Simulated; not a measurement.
# A series of single points on TiO2

System: TiO2 (R-3m, 3 atoms in the cell).
Method: Kohn-Sham DFT of a periodic cell, r2SCAN, built-in PAW, no spin polarisation.

The 7 runs differ only in the geometry, by an even scaling of the cell at fixed fractional positions. The structure derives from a Materials Project entry.

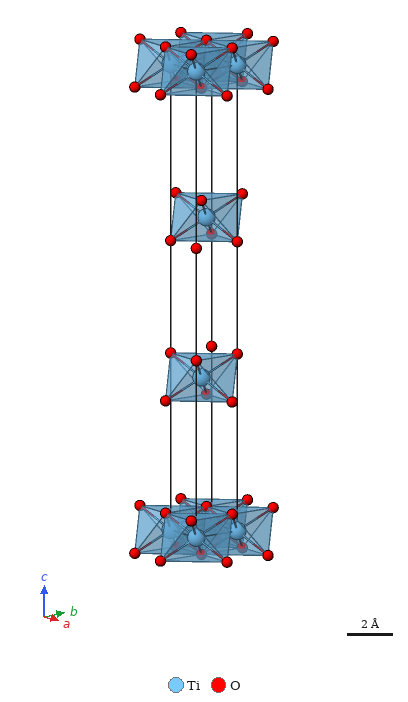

Figure 1. The structure of run 4 (polyhedral view of the cell 3 times as large as that of the calculation, set on its symmetry axes, seen slightly off an axis; polyhedra are completed across the faces of the cell).

**Input of run 4**
```yaml
crystal:
  lattice:
    - [1.4973312015, 0.8644845722, 6.9815443949]
    - [-1.4973312015, 0.8644845722, 6.9815443949]
    - [0.0, -1.7289691445, 6.9815443949]
  atoms:
    - { symbol: Ti, position: [0.0, 0.0, 0.0] }
    - { symbol: O, position: [0.379533, 0.379533, 0.379533] }
    - { symbol: O, position: [0.620467, 0.620467, 0.620467] }
hamiltonian:
  xc: r2scan
  pseudopotentials: { kind: paw }
kpoints:
  mp_grid: { grid: [10, 10, 10] }
scf:
  occupations: { method: fermi_dirac, width: 0.05 }
output:
  forces: true
  stress: true
  eigenvalues: true
```

Command:
```bash
dft run input.yaml --threads 2 --pin off --max-ram 5632MiB --backend cpu --events-out ev --progress --plain --runs-dir out
```

Lattice vectors (Å) and fractional positions of run 4:
```
   1.497331    0.864485    6.981544
  -1.497331    0.864485    6.981544
   0.000000   -1.728969    6.981544
Ti  0.000000  0.000000  0.000000
O   0.379533  0.379533  0.379533
O   0.620467  0.620467  0.620467
```

Run 2 differs from it as follows:
```diff
-    - [1.4973312015, 0.8644845722, 6.9815443949]
-    - [-1.4973312015, 0.8644845722, 6.9815443949]
-    - [0.0, -1.7289691445, 6.9815443949]
+    - [1.4770945154, 0.852800916, 6.8871876337]
+    - [-1.4770945154, 0.852800916, 6.8871876337]
+    - [0.0, -1.7056018321, 6.8871876337]
```

**Results, with one run withheld**

| run | volume per atom (Å³) | free energy per atom, from the lowest run given (meV) | pressure (GPa) | gap on the mesh (eV) |
| --- | --- | --- | --- | --- |
| 1 | 16.990 | 10.14 | 5.47 | 3.27 |
| 2 | 17.351 | ? | ? | ? |
| 3 | 17.713 | 0.00 | −0.75 | 3.13 |
| 4 | 18.074 | 4.72 | −3.39 | 3.06 |
| 5 | 18.436 | 15.08 | −5.76 | 2.99 |
| 6 | 18.797 | 30.52 | −7.89 | 2.93 |
| 7 | 19.159 | 50.51 | −9.80 | 2.86 |

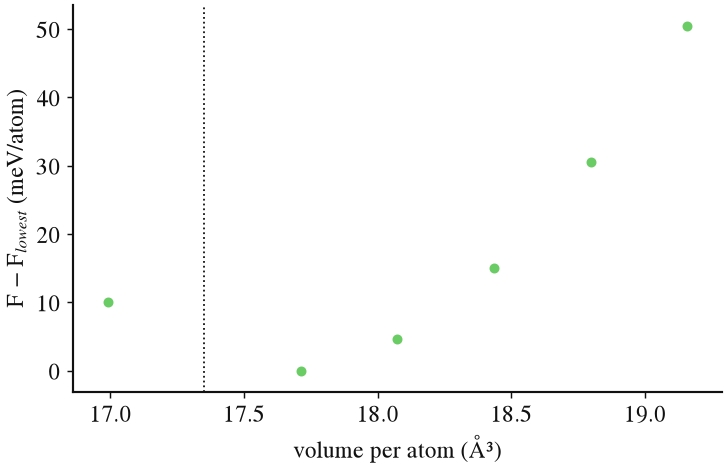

Figure 2. Free energy per atom of the runs given; the dotted line marks run 2.

Fit the runs given and predict run 2.

A cubic polynomial in V^(−2/3) (the Birch–Murnaghan form), fitted to the 6 runs given, misses them by at most 0.02 meV per atom. With x = V^(−2/3) − 0.14468 Å⁻², it reads F = 6.9751 − 4762.6 x + 7.8497e+05 x² + 7.8781e+05 x³ (meV per atom). At run 2 it gives 1.57 meV per atom, and the run itself gives 1.57. The slope of the fit gives a pressure −dF/dV of 2.20 GPa there, and the run prints 2.19 GPa. The fit has its minimum at 17.617 Å³ per atom, where V d²F/dV² gives 140 GPa. Cell shape and fractional positions are held, so this is the stiffness under even scaling; the relaxed bulk modulus wasn't computed and can be far lower in a crystal of layers, chains or molecules like this one. The gap on the mesh goes, without turning, from 3.27 eV in run 1 to 2.86 eV in run 7; run 2 has 3.20 eV. These are gaps of this functional on this mesh, which can miss the band edges; they aren't the measured gap.

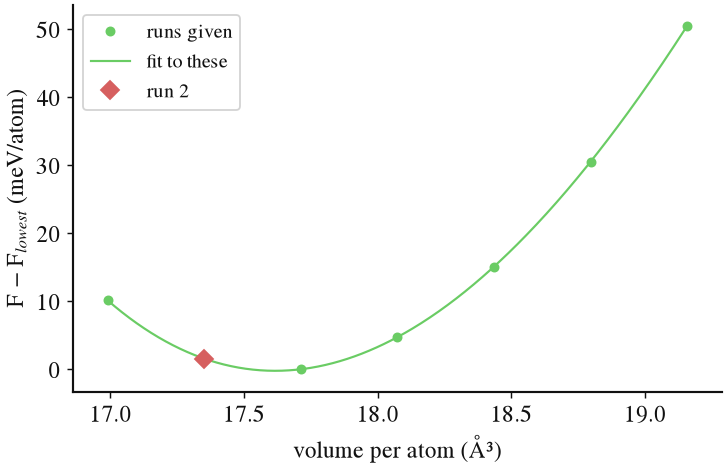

Figure 3. The fit and the withheld run.

**Output, shortened to warnings, some set-up lines, iterations and results (run 2)**
```
Basis set: ecut = 500 eV, 1351 PW (Γ), FFT grids on a1−a3, a2−a3, a3, exchange–correlation on 96×96×216 points (64 copies of the dense FFT grid, shifted against one another)
Symmetry: 12 space group operations
k-points: 116 of 1000
Initial density: superposition of atomic densities (neutral atoms: chi_scale 0, normalization atom), corrected by the library's trained network
[...]
SCF iter   1: F=—  HF=-3645.747047 eV  |F-HF|=—  |Δ(HF+E_count)|=         —  Δρ=2.01e-2  dr2=2.49e-1  dr2_τ=1.99e-1  ethr=1.77e-3  ⟨swp⟩=6.1  Hψ=10103  notcnv=0
SCF iter   2: F=—  HF=-3645.858605 eV  |F-HF|=—  |Δ(HF+E_count)|=   1.12e-1  Δρ=2.88e-2  dr2=4.45e-1  dr2_τ=4.73e-2  ethr=1.04e-3  ⟨swp⟩=3.0  Hψ=4857  notcnv=0
SCF iter   3: F=—  HF=-3645.781308 eV  |F-HF|=—  |Δ(HF+E_count)|=   7.73e-2  Δρ=6.59e-3  dr2=1.30e-2  dr2_τ=8.37e-4  ethr=1.04e-3  ⟨swp⟩=2.0  Hψ=2910  notcnv=0
SCF iter   4: F=—  HF=-3645.781140 eV  |F-HF|=—  |Δ(HF+E_count)|=   1.68e-4  Δρ=2.95e-3  dr2=5.02e-3  dr2_τ=3.00e-4  ethr=5.40e-5  ⟨swp⟩=2.2  Hψ=2513  notcnv=0
SCF iter   5: F=—  HF=-3645.780208 eV  |F-HF|=—  |Δ(HF+E_count)|=   9.31e-4  Δρ=2.77e-4  dr2=4.60e-5  dr2_τ=2.35e-6  ethr=2.09e-5  ⟨swp⟩=2.0  Hψ=2915  notcnv=0
SCF iter   6: F=—  HF=-3645.780217 eV  |F-HF|=—  |Δ(HF+E_count)|=   8.31e-6  Δρ=9.76e-5  dr2=3.66e-6  dr2_τ=4.53e-7  ethr=1.92e-7  ⟨swp⟩=2.8  Hψ=3450  notcnv=0
SCF iter   7: F=—  HF=-3645.780216 eV  |F-HF|=—  |Δ(HF+E_count)|=   5.85e-7  Δρ=2.83e-5  dr2=3.83e-7  dr2_τ=4.12e-8  ethr=1.52e-8  ⟨swp⟩=2.7  Hψ=3380  notcnv=0
SCF iter   8: F=—  HF=-3645.780216 eV  |F-HF|=—  |Δ(HF+E_count)|=   2.87e-8  Δρ=1.95e-5  dr2=2.26e-7  dr2_τ=6.74e-9  ethr=4.17e-10  ⟨swp⟩=6.4  Hψ=8694  notcnv=0
SCF iter   9: F=-3645.780216 eV  HF=-3645.780216 eV  |F-HF|=1.49e-8  |Δ(HF+E_count)|=   3.50e-8  Δρ=5.41e-6  dr2=1.76e-8  dr2_τ=3.85e-10  ethr=4.17e-10  ⟨swp⟩=4.0  Hψ=7319  …
SCF 1 converged in 9 iterations: F = -3645.780216 eV  dr2 = 1.76e-8
SCF converged after 9 iterations
Free energy (F): -3645.780216 eV
Harris-Foulkes:  -3645.780216 eV  (|F-HF|=1.49e-8)
Internal energy: -3645.780216 eV  (E = F + TS)
E sigma→0 (E₀):  -3645.780216 eV
Fermi energy:    2.964102 eV
--- Per-component energies (eV) ---
  E_band       = -383.693211
  E_kinetic    = 626.762402
  E_local      = -4074.635974  (includes V_loc(G=0)·N_el)
  E_nonlocal   = 96.273751
  E_hartree    = 1770.659662
  E_xc         = -241.552457
  E_vxc        = -347.353577  (∫ρ·V_xc dr)
  E_paw        = -1373.888283  (= ΣΔE_a)
  E_vpaw       = -249.365902  (= ΣTr[D̂ρ^β])
  E_aug_tail   = 0.002276  (compensation charges beyond the density's cutoff)
  E_vtau       = 23.306275  (kinetic-family band-sum trace: ∫τ·v_τ [+ j·A + Jᵃ·Aᵃ] dr)
  E_ewald      = -449.084254
  E_core_change = -0.317339  (= ΣΔE_core)
  E_smearing   = -0.000000  (= −TS)
  E_closure    = 0.000000  (closes the sum)
  Σ components = -3645.780216   (vs F -3645.780216, Δ=0.00e0)
--- Forces (eV/Å), atoms counted from 1 ---
  atom   1  Ti     0.00000000     0.00000000     0.00000000
  atom   2  O     -0.00000000    -0.00000000     0.18216423
  atom   3  O      0.00000000     0.00000000    -0.18216423
  max |Σ_I F_I| component: 1.05e-30 eV/Å
--- Stress (GPa, compression-positive) ---
        2.775352       0.000000       0.000000
        0.000000       2.775352       0.000000
        0.000000       0.000000       1.029927
  P = ⅓ Tr σ = 2.1935 GPa (21.935 kbar)
```

Timing: 7 timed runs behind this (r2SCAN single point; inputs of 3 atoms) took 3.7 to 4.9 s of wall time each (median 4.3 s), on 2 threads of Intel Xeon 6975P-C (Granite Rapids). The hosts were shared, and the program was a development build.
